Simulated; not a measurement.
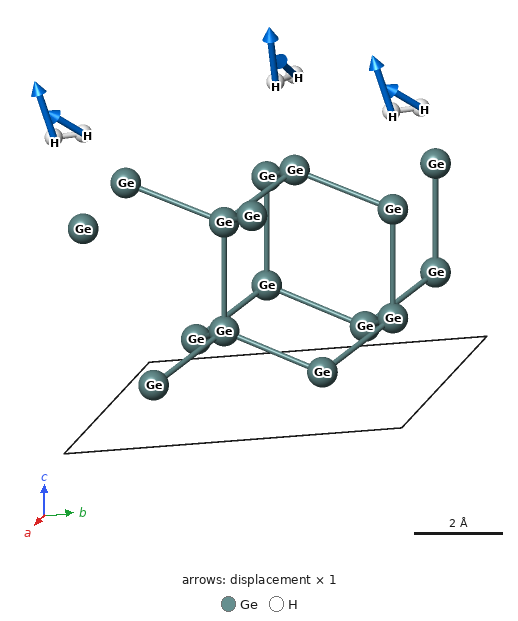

A constrained relaxation of a slab of composition Ge$_{4}$H (cut from the Fd-3m phase). The starting structure is drawn; blue arrows show the displacements, at their true length.

A ball-and-stick model of the cell of the calculation, outlined in the plane, without the vacuum (origin shifted), seen slightly off an axis.

Case: 2 H2 a cell, flat, over a top Ge site. The slab is the (1 1 1) face of Ge with H2 on it. 8 atoms are held fixed.

The calculation used DFT PBE+D3(BJ), scalar-relativistic, plane waves, PAW.

The input:
```yaml
crystal:
  lattice:
    - [8.0601468099, 0.0, 0.0]
    - [-4.0300734049, 6.9802918956, 0.0]
    - [0.0, 0.0, 22.113176445]
  atoms:
    - { symbol: Ge, position: [0.6666666667, 0.3333333333, 0.3617752528] }
    - { symbol: Ge, position: [0.6666666667, 0.8333333333, 0.3617752528] }
    - { symbol: Ge, position: [0.1666666667, 0.3333333333, 0.3617752528] }
    - { symbol: Ge, position: [0.1666666667, 0.8333333333, 0.3617752528] }
    - { symbol: Ge, position: [0.5, 0.5, 0.3989763891] }
    - { symbol: Ge, position: [0.5, 0.0, 0.3989763891] }
    - { symbol: Ge, position: [0.0, 0.5, 0.3989763891] }
    - { symbol: Ge, position: [0.0, 0.0, 0.3989763891] }
    - { symbol: Ge, position: [0.0, 0.5, 0.5161938888] }
    - { symbol: Ge, position: [0.0, 0.0, 0.5161938888] }
    - { symbol: Ge, position: [0.5, 0.5, 0.5161938888] }
    - { symbol: Ge, position: [0.5, 0.0, 0.5161938888] }
    - { symbol: Ge, position: [0.8333333333, 0.6666666667, 0.5514194774] }
    - { symbol: Ge, position: [0.8333333333, 0.1666666667, 0.5514194774] }
    - { symbol: Ge, position: [0.3333333333, 0.6666666667, 0.5514194774] }
    - { symbol: Ge, position: [0.3333333333, 0.1666666667, 0.5514194774] }
    - { symbol: H, position: [0.8333333333, 0.6666666667, 0.6540732054] }
    - { symbol: H, position: [0.8513463042, 0.5839399838, 0.6540732054] }
    - { symbol: H, position: [1.3333333333, 1.1666666667, 0.6540732054] }
    - { symbol: H, position: [1.3999240356, 1.126937479, 0.6540732054] }
basis:
  ecutwfc: 420
kpoints:
  mp_grid: { grid: [3, 3, 1] }
hamiltonian:
  xc: pbe
  dispersion: d3bj
scf:
  occupations: { method: gaussian, width: 0.1 }
output:
  forces: true
  eigenvalues: true
  write_density: true
  write_potential: true
  elf: true
  volumetric_format: npy
relax:
  adjacent_minimum: "off"
  f_tol: 0.04
  max_steps: 100
  constraints: [{ sites: [0, 1, 2, 3, 4, 5, 6, 7] }]
efield:
  axis: 3
  dipole_correction: true
  ramp_width: 0.04
```

Launched with:
```bash
dft run input.yaml --threads 4 --pin off --max-ram 10240MiB --backend cpu --events-out ev --progress --plain --runs-dir out
```

**Which element moves most?**

Hydrogen: up to 1.43 Å, against 0.07 Å for germanium.

**What happened in the run?**

The largest moves, 1.43 Å, are those of H18 and H20. H20 goes at 13° to the normal (+c side). By element the largest moves are H 1.43 Å, Ge 0.07 Å. The cell doesn't change. Near-neighbour distances that change, for instance: Ge5–Ge11 2.592 → 2.599 Å. After 14 accepted moves (21 points after the start) the energy has fallen by 0.709 eV per cell of the calculation. Largest force component left free by the constraints: 0.91 eV/Å at the start, 0.021 eV/Å at the end. The line search rejected the trial steps at points 8, 14, 15, 16 of the run, counted from 0. 3 steps only repeated the SCF at the same geometry. The forces were under the threshold at step 6 (counted from 0), but the run went on from there. Cost: 10 min on 4 threads of Arm Neoverse V2, on a shared host, peak memory 3.4 GiB.

Limits of the set-up: the periodic images lie only 8.1 Å apart, so the values are limited by the cell's size.
